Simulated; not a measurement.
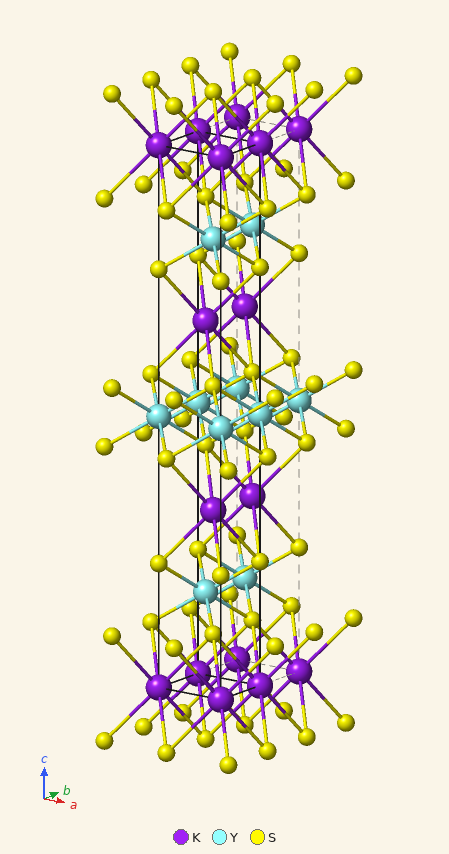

A ball-and-stick picture of a crystal structure, seen slightly off an axis. The picture spans 1×2×1 cells, one conventional unit cell being drawn with solid lines. A few atoms beyond the faces are included.

Edges and angles: a = 3.76 Å, b = 3.76 Å, c = 20.23 Å, α = 90.00°, β = 90.00°, γ = 120.00°.

The composition is KYS₂.

### State the lattice type.

Rhombohedral (trigonal R) lattice; the crystal system is trigonal.

### Space group?

R-3m (No. 166), with K on 3a, Y on 3b and S on 6c.

### What structure family is shown?

Α-NaFeO₂ type.

### How many neighbours does K have, and of what kind?

Six S in a distorted octahedral arrangement at about 3.0 Å.

### Describe the connectivity.

With all bonds counted the structure is a three-dimensional framework. Leaving out the bonds to K, what remains is YS2 layers parallel to (001).

The cell started as a structure listed in the Materials Project, with elements exchanged, so it need not be a known form of the compound. The cell was then strained or its atoms displaced on purpose. A calculation with the program used it as input.

At this level of theory the cell isn't at rest (compressed, at 24 GPa and force components up to 3.0 eV/Å), so its distances can differ from those at equilibrium, the more so the softer the solid.

Cost: the PBE single point behind this (4 atoms in its input) took 6.5 s of wall time on one thread (processor not recorded). Command: `dft run input.yaml --threads 1 --pin off --max-ram 1331MiB --backend cpu --events-out ev --progress --plain --runs-dir out`. The program was a development build.
